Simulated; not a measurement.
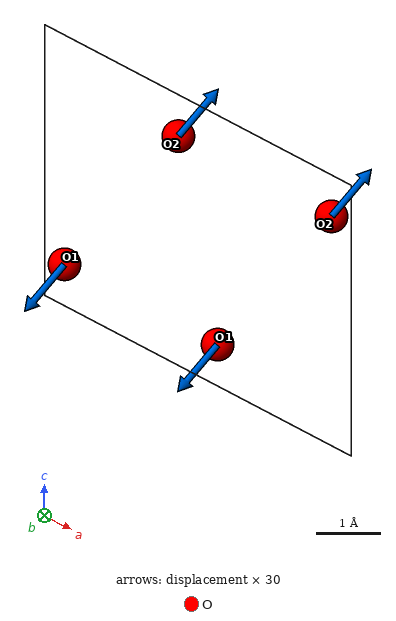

This is a relaxation of solid O (built on the database_12 type) (coarse preliminary run). The starting structure is drawn; blue arrows show the displacements (the part carried along by the change of the cell is left out), 30 times their true length.

A ball-and-stick model of the conventional cell (2 times the calculation's cell), seen along the b axis. Lengths and directions refer to the drawn axes.

Case: structure reported for this formula (C2/m, No. 12).

All numbers below come from DFT PBEsol, scalar-relativistic, plane waves, PAW. Settings: plane-wave cutoff 420 eV; k-point mesh 6 × 6 × 4; occupations gaussian; smearing width 0.1 eV; no spin polarisation; cell and atoms relaxed; force threshold 0.04 eV/Å; at most 70 steps.

Q: What did the optimiser do to the structure, and how much energy did it gain?

A: The largest moves relative to the cell, 0.033 Å, are those of O1 and O2. O2 goes along [2 0 3]. Cell: a 5.403 → 3.292 Å (−39.1 %), b 3.429 → 3.280 Å (−4.4 %), c 4.232 → 4.358 Å (+3.0 %), β 117.7° → 107.8°. Volume −35.5 %. Near-neighbour distances that change, for instance: O1–O2 1.150 → 1.205 Å. The space group stays C2/m (No. 12). Over 15 accepted moves (20 points after the start) the energy falls by 449 meV per atom. The largest force component goes from 5.1 to 0.021 eV/Å. Pressure: 5.77 GPa at the start and 0.09 GPa at the end. The line search rejected the trial steps at points 2, 11 of the run, counted from 0. The SCF was repeated 3 times at an unchanged geometry on a basis and grid sized afresh for the cell, which shifted the energy by 2.9 meV per atom at most.

Limits of the set-up: the k-point mesh may be coarse for a cell with partly filled bands.

Run time: the PBEsol cell relaxation behind this (2 atoms in its input) took 9 s on one thread (processor not recorded). The program was a development build.
